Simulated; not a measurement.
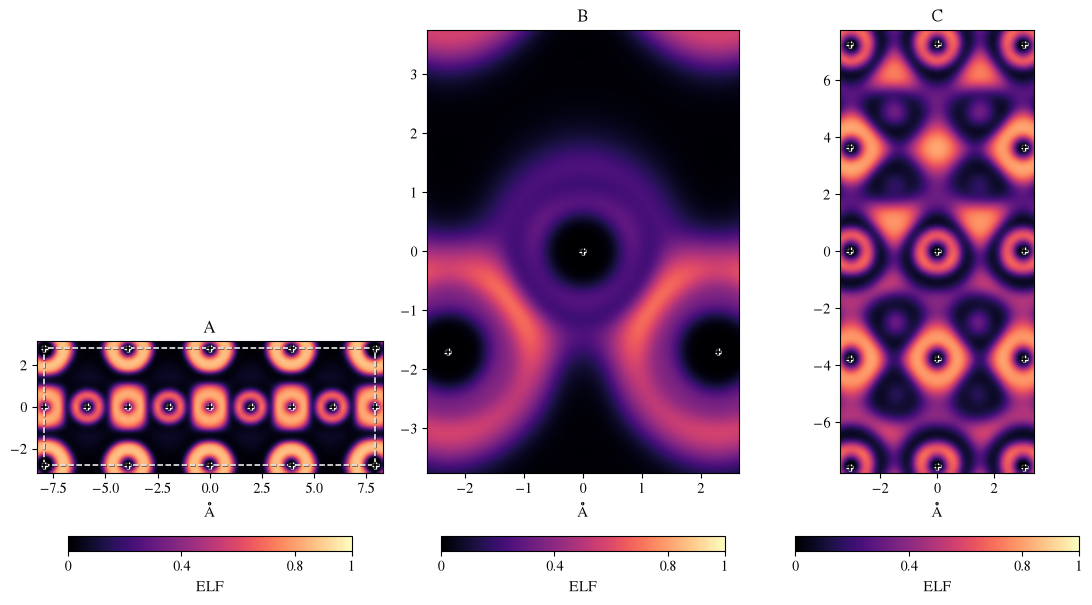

The ELF of 3 systems, each on a plane through atoms (crosses mark nuclei in the plane).

Theory: DFT r2SCAN, scalar-relativistic, plane waves, PAW.

System 1: Ti8C5, the (100) plane of the conventional cell. Space group R-3m; a cell that goes back to a database of computed crystals (as listed there, or changed since), not necessarily the ambient phase; computed without spin polarisation.

```
CELL_PARAMETERS angstrom
6.12840 0.00000 0.00000
-3.06420 5.30735 0.00000
0.00000 0.00000 14.83970
ATOMIC_POSITIONS crystal
Ti 0.16197 0.83803 0.08771
Ti 0.82864 0.17136 0.42104
Ti 0.49531 0.50469 0.75438
Ti 0.16197 0.32394 0.08771
Ti 0.82864 0.65728 0.42104
Ti 0.49531 0.99061 0.75438
Ti 0.67606 0.83803 0.08771
Ti 0.34272 0.17136 0.42104
Ti 0.00939 0.50469 0.75438
Ti 0.99061 0.49531 0.24562
Ti 0.65728 0.82864 0.57896
Ti 0.32394 0.16197 0.91229
Ti 0.50469 0.49531 0.24562
Ti 0.17136 0.82864 0.57896
Ti 0.83803 0.16197 0.91229
Ti 0.50469 0.00939 0.24562
Ti 0.17136 0.34272 0.57896
Ti 0.83803 0.67606 0.91229
Ti 0.00000 0.00000 0.24422
Ti 0.66667 0.33333 0.57755
Ti 0.33333 0.66667 0.91089
Ti 0.66667 0.33333 0.08911
Ti 0.33333 0.66667 0.42245
Ti 0.00000 0.00000 0.75578
C 0.83333 0.66667 0.16667
C 0.50000 0.00000 0.50000
C 0.16667 0.33333 0.83333
C 0.33333 0.16667 0.16667
C 0.00000 0.50000 0.50000
C 0.66667 0.83333 0.83333
C 0.83333 0.16667 0.16667
C 0.50000 0.50000 0.50000
C 0.16667 0.83333 0.83333
C 0.33333 0.66667 0.16667
C 0.00000 0.00000 0.50000
C 0.66667 0.33333 0.83333
C 0.00000 0.00000 0.00000
C 0.66667 0.33333 0.33333
C 0.33333 0.66667 0.66667
```

System 2: InSb, the (010) plane of the conventional cell. Space group I-4m2; changed on purpose from its base cell (strain +0.0500 x Voigt [1, 0, 0, 0, 0, 0], atoms carried along).

```
CELL_PARAMETERS angstrom
0.00000 3.23910 -3.23910
0.00000 -3.23910 -3.23910
-6.80211 0.00000 0.00000
ATOMIC_POSITIONS crystal
In 0.50000 0.50000 0.50000
In 0.00000 0.00000 0.00000
Sb 0.00000 0.50000 0.25000
Sb 0.50000 0.00000 0.75000
```

System 3: BaSr3Ti4O12, the (110) plane of the conventional cell. Space group P4/mmm; a cell that goes back to a database of computed crystals (as listed there, or changed since), not necessarily the ambient phase; computed pressure about −5 GPa in this cell; computed without spin polarisation.

Match each panel to its system.

Answer. Panel A is system 3, BaSr3Ti4O12: the plane holds Ba, Sr, Ti and O. Ti–O (1.96 Å): the ELF peaks at about 0.85 in the valence shell of O, 0.6 Å from its nucleus, and is about 0.20 at the midpoint: no shared electron pair shows on this line. Panel B is system 2, InSb: the plane holds In and Sb. In–Sb (2.85 Å): the ELF peaks at about 0.70 between the atoms. Panel C is system 1, Ti8C5: the plane holds Ti and C.

Wall-clock times: r2SCAN single point (2 atoms), 47 s on one thread; r2SCAN relaxation (2 runs, 13 to 20 atoms), 2.4 to 5.5 min each on 4 threads. They ran on various AMD EPYC, Arm Neoverse and Intel Xeon processors. Launch command of the longest: `dft run input.yaml --threads 4 --pin off --max-ram 10240MiB --backend cpu --events-out ev --progress --plain --runs-dir out`. This isn't a like-for-like benchmark. The hosts were shared with other jobs. The program was a development build.
